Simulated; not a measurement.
# Run report: In$_{2}$Se$_{3}$, band-structure calculation (part 1 of 2)

System: In$_{2}$Se$_{3}$ (30 atoms in the cell).
Method: DFT r2SCAN, scalar-relativistic, plane waves, PAW, no spin polarisation.

The structure derives from a Materials Project entry. Figures and captions count atoms from 1; the log counts them from 0 in places.

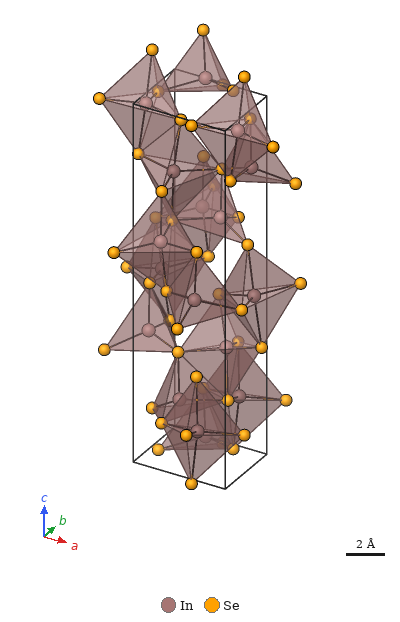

Figure 1. The structure as given in the input (polyhedral view of the cell of the calculation, seen slightly off an axis; polyhedra are completed across the faces of the cell). An atom can appear more than once, as a periodic image.

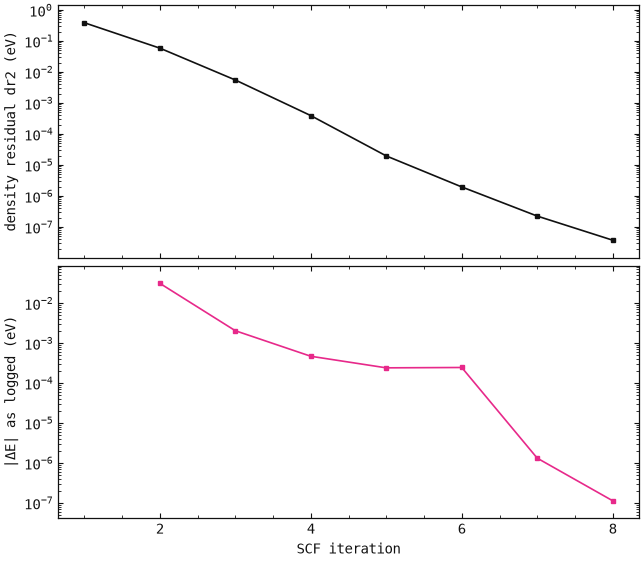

Figure 2. Convergence of the self-consistent field: density residual dr2 and size of the energy change against the SCF iteration. The residual falls at every step.

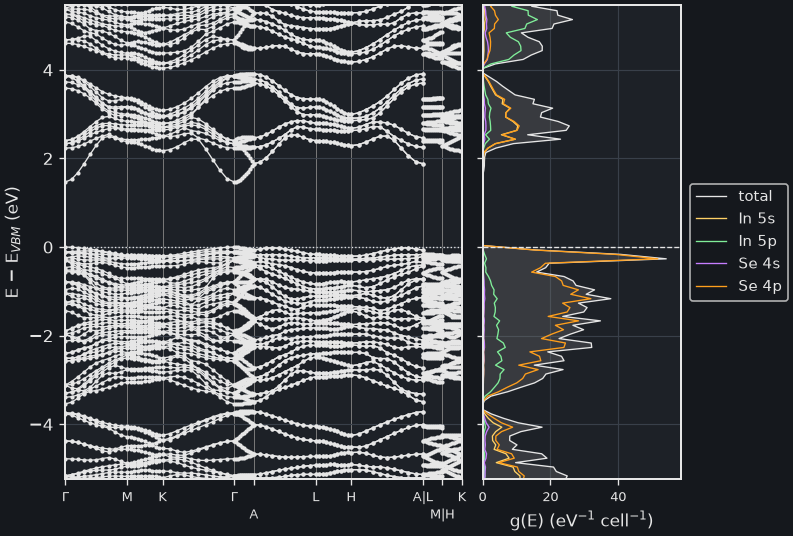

Figure 3. Band structure along Γ–M–K–Γ–A–L–H–A|L–M|H–K and density of states (projected on Löwdin-orthogonalised atomic shells), with energies from the valence-band top. There is a gap of 1.47 eV on this path, direct, at Γ.

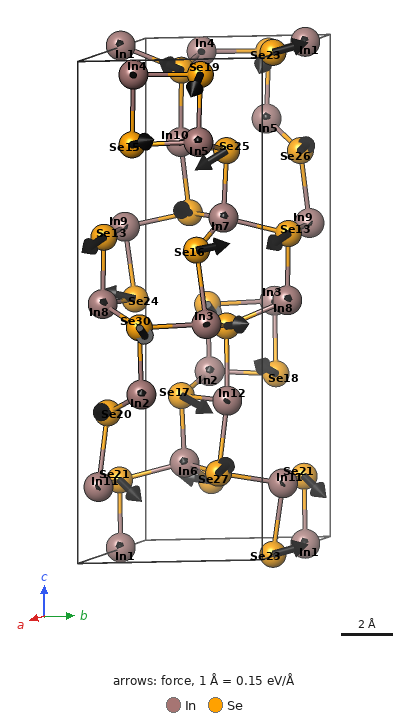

Figure 4. Forces on the atoms as black arrows (ball-and-stick view of the cell of the calculation, seen slightly off an axis; atoms are numbered from 1 in the order of the input). The largest act on Se13, Se15, Se17, Se18, Se19, Se21 and 6 more (0.22 eV/Å); Se14, Se16, Se20, Se26, Se28, Se29 (0.21 eV/Å). The geometry is not a stationary point of this energy.

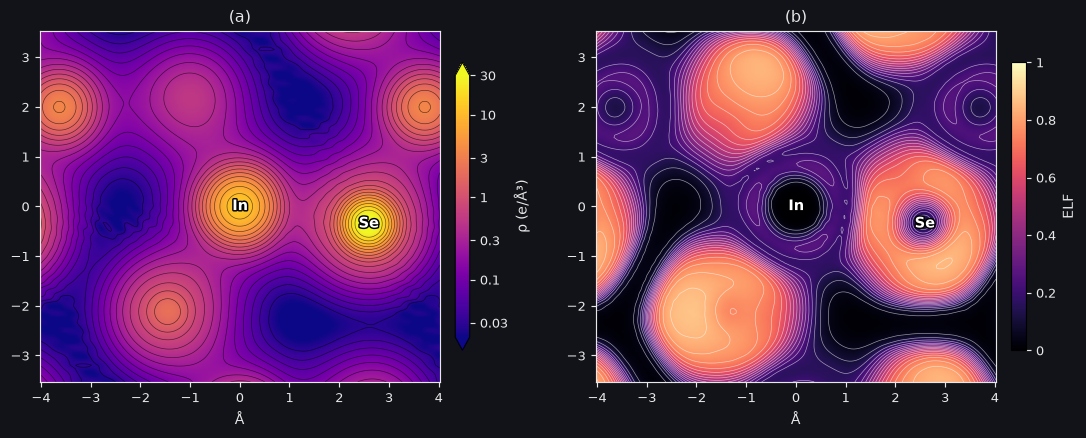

Figure 5. (a) valence pseudo-density; (b) electron localisation function on the (001) plane of the conventional cell. The section cuts through In and Se sites. In–Se (2.62 Å): the density is about 0.42 e/Å³ at the midpoint; the ELF is about 0.55 at the midpoint. Away from the nuclei the density in this plane falls to 0.01 e/Å³ at its lowest. The fields are those of the smooth PAW valence density.

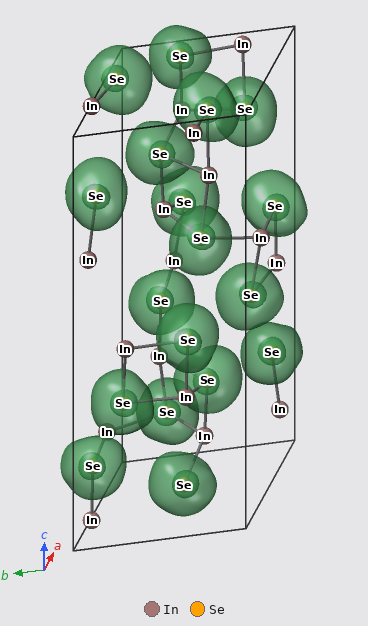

Figure 6. Isosurface of the electron localisation function at 0.65 (green), seen at an oblique angle. Core shells and regions of very low density are left out. Sticks mark near contacts. The outline is the cell set on symmetry axes. Profiles from the grid: In–Se (2.60 Å): the ELF is about 0.55 at the midpoint. In–Se (2.65 Å): the ELF is about 0.55 at the midpoint.

These pictures come from the run below.

**Input file**
```yaml
crystal:
  lattice:
    - [7.3486930915, 0.0, 0.0]
    - [-3.6743465457, 6.3641549018, 0.0]
    - [0.0, 0.0, 19.9449881834]
  atoms:
    - { symbol: In, position: [0.3388525542, 0.9892754765, 0.001169535] }
    - { symbol: In, position: [0.0107245235, 0.3495770777, 0.3345028683] }
    - { symbol: In, position: [-0.0017141687, 0.6970635196, 0.4717454854] }
    - { symbol: In, position: [1.0017141687, 0.3029364804, 0.9717454854] }
    - { symbol: In, position: [0.9892754765, 0.6504229223, 0.8345028683] }
    - { symbol: In, position: [0.3495770777, 0.3388525542, 0.1678362016] }
    - { symbol: In, position: [0.6504229223, 0.6611474458, 0.6678362016] }
    - { symbol: In, position: [0.6611474458, 0.0107245235, 0.501169535] }
    - { symbol: In, position: [0.3012223116, -0.0017141687, 0.6384121521] }
    - { symbol: In, position: [0.3029364804, 0.3012223116, 0.8050788187] }
    - { symbol: In, position: [0.6987776884, 1.0017141687, 0.1384121521] }
    - { symbol: In, position: [0.6970635196, 0.6987776884, 0.3050788187] }
    - { symbol: Se, position: [0.6804711333, 0.024082103, 0.6349207346] }
    - { symbol: Se, position: [0.629859252, 0.670004307, 0.4510082037] }
    - { symbol: Se, position: [0.9343331724, 0.2703647291, 0.8290720314] }
    - { symbol: Se, position: [0.959854945, 0.629859252, 0.6176748704] }
    - { symbol: Se, position: [0.3436109697, 0.3195288667, 0.3015874013] }
    - { symbol: Se, position: [0.0656668276, 0.7296352709, 0.3290720314] }
    - { symbol: Se, position: [0.975917897, 0.6563890303, 0.9682540679] }
    - { symbol: Se, position: [0.670004307, 0.040145055, 0.284341537] }
    - { symbol: Se, position: [0.3195288667, 0.975917897, 0.1349207346] }
    - { symbol: Se, position: [0.2703647291, 0.3360315567, 0.6624053647] }
    - { symbol: Se, position: [0.6639684433, 0.9343331724, 0.995738698] }
    - { symbol: Se, position: [0.3360315567, 0.0656668276, 0.495738698] }
    - { symbol: Se, position: [0.6563890303, 0.6804711333, 0.8015874013] }
    - { symbol: Se, position: [0.329995693, 0.959854945, 0.784341537] }
    - { symbol: Se, position: [0.7296352709, 0.6639684433, 0.1624053647] }
    - { symbol: Se, position: [0.370140748, 0.329995693, 0.9510082037] }
    - { symbol: Se, position: [0.040145055, 0.370140748, 0.1176748704] }
    - { symbol: Se, position: [0.024082103, 0.3436109697, 0.4682540679] }
basis:
  ecutwfc: 500
kpoints:
  mp_grid: { grid: [6, 6, 2] }
  band_path:
    path:
      - [[0.0, 0.0, 0.0], [0.5, 0.0, 0.0], [0.33333333, 0.33333333, 0.0], [0.0, 0.0, 0.0], [0.0, 0.0, 0.5], [0.5, 0.0, 0.5], [0.33333333, 0.33333333, 0.5], [0.0, 0.0, 0.5]]
      - [[0.5, 0.0, 0.5], [0.5, 0.0, 0.0]]
      - [[0.33333333, 0.33333333, 0.5], [0.33333333, 0.33333333, 0.0]]
    npoints: 10
hamiltonian:
  xc: r2scan
scf:
  occupations: { method: gaussian, width: 0.02 }
  n_extra_bands: 75
output:
  forces: true
  stress: true
  eigenvalues: true
  populations: true
  dos: { projected: true, de: 0.02, nscf_kmesh: { grid: [9, 9, 3] } }
  bader: false
  write_density: true
  write_potential: true
  elf: true
  volumetric_format: npy
```

Launched with:
```bash
dft run input.yaml --threads 8 --pin off --max-ram 22528MiB --backend cpu --events-out ev --progress --plain --runs-dir out
```

**Log**
```
scf.n_extra_bands = 75 over 222 filled bands (N_el = 444.0): the run solves 297 bands
Engine: dft, x86_64-unknown-linux-gnu
Pseudopotentials: kind: paw
Pseudopotential: In, paw, valence charge 13, recommended cutoff 500 eV (meta_gga), In.paw
Pseudopotential: Se, paw, valence charge 16, recommended cutoff 500 eV (meta_gga), Se.paw
Functional definition: r2SCAN
  parameter k0 = 0.174
  parameter k1 = 0.065
  parameter a1 = 4.9479
  exchange = r2scan_x(k0 = k0, k1 = k1, a1 = a1)
  correlation = r2scan_c
Crystal: 30 atoms, lattice volume = 932.792 Å³
Basis set: ecut = 500 eV, 23767 PW (Γ), exchange–correlation on 216×216×600 points (64 copies of the dense FFT grid, shifted against one another)
Bands: 297, of which v1, the nominal top of the filled ones, is band 222 counted from 1 (221 counted from 0)
Symmetry: 6 space group operations
Space group: P61 (ITA 169), of the structure as read, at distance tolerance 9.8e-5 Å
k-points: 16 of 72
Non-local potential: In, projectors of the file, l = 0: 2, l = 1: 2, l = 2: 2, l = 3: 2
Non-local potential: Se, projectors of the file, l = 0: 2, l = 1: 2, l = 2: 3, l = 3: 1
PAW form: soft (Blöchl's): semilocal exchange-correlation on the pseudo side does not see the compensation charge
PAW frozen core: In, regenerated for the run's functional (the file was generated under x = pbe(κ = 0.804, μ = 0.2195149727645171), c = pbe(β = 0.06672455060314922))
PAW frozen core: Se, regenerated for the run's functional (the file was generated under x = pbe(κ = 0.804, μ = 0.2195149727645171), c = pbe(β = 0.06672455060314922))
PAW one-centre angular grid: In, 590 points (default); XC on 289 of its mesh's 2783 points in the sphere
PAW one-centre angular grid: Se, 590 points (default); XC on 160 Gauss nodes
Initial density: superposition of atomic densities (neutral atoms: chi_scale 0, normalization atom), corrected by the library's trained network
Initial wavefunctions: pseudopotential atomic-orbital guess
Functional: x = r2scan, c = r2scan; τ floored in thin density (d = 2e-4 eV/Å³)
SCF iter   1: F=—  HF=-165968.647124 eV  |F-HF|=—  |Δ(HF+E_count)|=         —  Δρ=6.31e-3  dr2=3.90e-1  dr2_τ=9.70e-2  ethr=1.77e-3  ⟨swp⟩=6.0  Hψ=19232  notcnv=0  defer=408
preconditioner: auto → Resta (q_TF=auto, 2.411 Å⁻¹)  ε∞=2.6  [insulator: Δε(μ)=1.485 eV  Ē_g=15.819 eV  σ=0.020 eV  W_gap=1.00  n_scr=212 (ndim 8)  ℏωp=19.8 eV  f_vac=0.157  D(μ)=0.00/eV (n_scr^D=0)  ε∞_Penn≈2.6]
SCF iter   2: F=—  HF=-165968.678596 eV  |F-HF|=—  |Δ(HF+E_count)|=   3.15e-2  Δρ=2.73e-3  dr2=5.91e-2  dr2_τ=2.53e-3  ethr=8.79e-5  ⟨swp⟩=2.6  Hψ=7693  notcnv=0  defer=1097
SCF iter   3: F=—  HF=-165968.680642 eV  |F-HF|=—  |Δ(HF+E_count)|=   2.05e-3  Δρ=7.46e-4  dr2=5.55e-3  dr2_τ=1.64e-4  ethr=1.33e-5  ⟨swp⟩=3.0  Hψ=7310  notcnv=0  defer=1097
SCF iter   4: F=—  HF=-165968.681112 eV  |F-HF|=—  |Δ(HF+E_count)|=   4.70e-4  Δρ=2.33e-4  dr2=3.94e-4  dr2_τ=1.08e-5  ethr=1.25e-6  ⟨swp⟩=3.0  Hψ=7207  notcnv=0  defer=1097
SCF iter   5: F=—  HF=-165968.681353 eV  |F-HF|=—  |Δ(HF+E_count)|=   2.41e-4  Δρ=4.88e-5  dr2=1.97e-5  dr2_τ=5.43e-7  ethr=8.88e-8  ⟨swp⟩=2.0  Hψ=4663  notcnv=0  defer=1097
SCF iter   6: F=—  HF=-165968.681599 eV  |F-HF|=—  |Δ(HF+E_count)|=   2.46e-4  Δρ=1.22e-5  dr2=1.97e-6  dr2_τ=8.36e-8  ethr=4.44e-9  ⟨swp⟩=2.0  Hψ=6727  notcnv=0  defer=1097
SCF iter   7: F=—  HF=-165968.681600 eV  |F-HF|=—  |Δ(HF+E_count)|=   1.32e-6  Δρ=4.05e-6  dr2=2.26e-7  dr2_τ=1.26e-8  ethr=4.43e-10  ⟨swp⟩=2.0  Hψ=6727  notcnv=0  defer=1097
SCF iter   8: F=-165968.681601 eV  HF=-165968.681601 eV  |F-HF|=4.16e-9  |Δ(HF+E_count)|=   1.13e-7  Δρ=1.65e-6  dr2=3.77e-8  dr2_τ=1.66e-9  ethr=2.25e-11  ⟨swp⟩=14.9  Hψ=38389  notcnv=0
SCF 1 converged in 8 iterations: F = -165968.681601 eV  dr2 = 3.77e-8
  greatest PAW one-centre occupation: 1.000 electrons in one spin orbital (limit 2), on the Se atom at site 26 (counted from 0), in its partial waves of l = 2
NSCF: frozen V_eff on 93 k-points
NSCF: frozen V_eff on 30 k-points
SCF converged after 8 iterations
Free energy (F): -165968.681601 eV
Harris-Foulkes:  -165968.681601 eV  (|F-HF|=4.16e-9)
Internal energy: -165968.681601 eV  (E = F + TS)
E sigma→0 (E₀):  -165968.681601 eV
Fermi energy:    5.882382 eV
--- Per-component energies (eV) ---
  E_band       = -8621.006463
  E_kinetic    = 5033.423563
  E_local      = -65890.291784  (includes V_loc(G=0)·N_el)
  E_nonlocal   = -6288.768247
  E_hartree    = 30783.590923
  E_xc         = -4160.579022
  E_vxc        = -3155.541032  (∫ρ·V_xc dr)
  E_paw        = -84888.358125  (= ΣΔE_a)
  E_vpaw       = -67.750912  (= ΣTr[D̂ρ^β])
  E_aug_tail   = -0.003655  (compensation charges beyond the density's cutoff)
  E_vtau       = 180.750118  (kinetic-family band-sum trace: ∫τ·v_τ [+ j·A + Jᵃ·Aᵃ] dr)
  E_ewald      = -40537.515941
  E_core_change = -20.179314  (= ΣΔE_core)
  E_smearing   = -0.000000  (= −TS)
  E_closure    = -0.000000  (closes the sum)
  Σ components = -165968.681601   (vs F -165968.681601, Δ=0.00e0)
--- Forces (eV/Å), atoms counted from 1 ---
  atom   1  In     0.00177632    -0.01799662     0.03616847
  atom   2  In     0.01469737     0.01053665     0.03616847
  atom   3  In     0.01123109     0.00961038    -0.01378269
  atom   4  In    -0.01123109    -0.00961038    -0.01378269
  atom   5  In    -0.01469737    -0.01053665     0.03616847
  atom   6  In     0.01647369    -0.00745997     0.03616847
  atom   7  In    -0.01647369     0.00745997     0.03616847
  atom   8  In    -0.00177632     0.01799662     0.03616847
  atom   9  In    -0.00270729     0.01453160    -0.01378269
  atom  10  In    -0.01393838     0.00492122    -0.01378269
  atom  11  In     0.00270729    -0.01453160    -0.01378269
  atom  12  In     0.01393838    -0.00492122    -0.01378269
  atom  13  Se    -0.08353641    -0.17530597    -0.11153246
  atom  14  Se     0.09311648     0.18210172     0.03436236
  atom  15  Se     0.10768245     0.18455957     0.05478076
  atom  16  Se    -0.11114648     0.17169210     0.03436236
  atom  17  Se    -0.11005122     0.15999764    -0.11153246
  atom  18  Se    -0.10768245    -0.18455957     0.05478076
  atom  19  Se     0.19358763     0.01530833    -0.11153246
  atom  20  Se     0.20426296     0.01040962     0.03436236
  atom  21  Se     0.08353641     0.17530597    -0.11153246
  atom  22  Se     0.21367450    -0.00097595     0.05478076
  atom  23  Se    -0.10599205     0.18553553     0.05478076
  atom  24  Se     0.10599205    -0.18553553     0.05478076
  atom  25  Se     0.11005122    -0.15999764    -0.11153246
  atom  26  Se    -0.20426296    -0.01040962     0.03436236
  atom  27  Se    -0.21367450     0.00097595     0.05478076
  atom  28  Se    -0.09311648    -0.18210172     0.03436236
  atom  29  Se     0.11114648    -0.17169210     0.03436236
  atom  30  Se    -0.19358763    -0.01530833    -0.11153246
  max |Σ_I F_I| component: 2.14e-5 eV/Å
--- Stress (GPa, compression-positive) ---
       -1.787647       0.000000      -0.000000
       -0.000000      -1.787647      -0.000000
       -0.000000      -0.000000      -1.570520
  P = ⅓ Tr σ = -1.7153 GPa (-17.153 kbar)
--- Band table (eV; the first three rows and the last of 16) ---
```

Time and hardware: the r2SCAN single point behind this (30 atoms in its input) took 25 min of wall time on 8 threads of Intel Xeon at 2.5 GHz (Skylake/Cascade Lake), with a peak memory of 19 GiB. The host was shared with other jobs. The program was a development build.
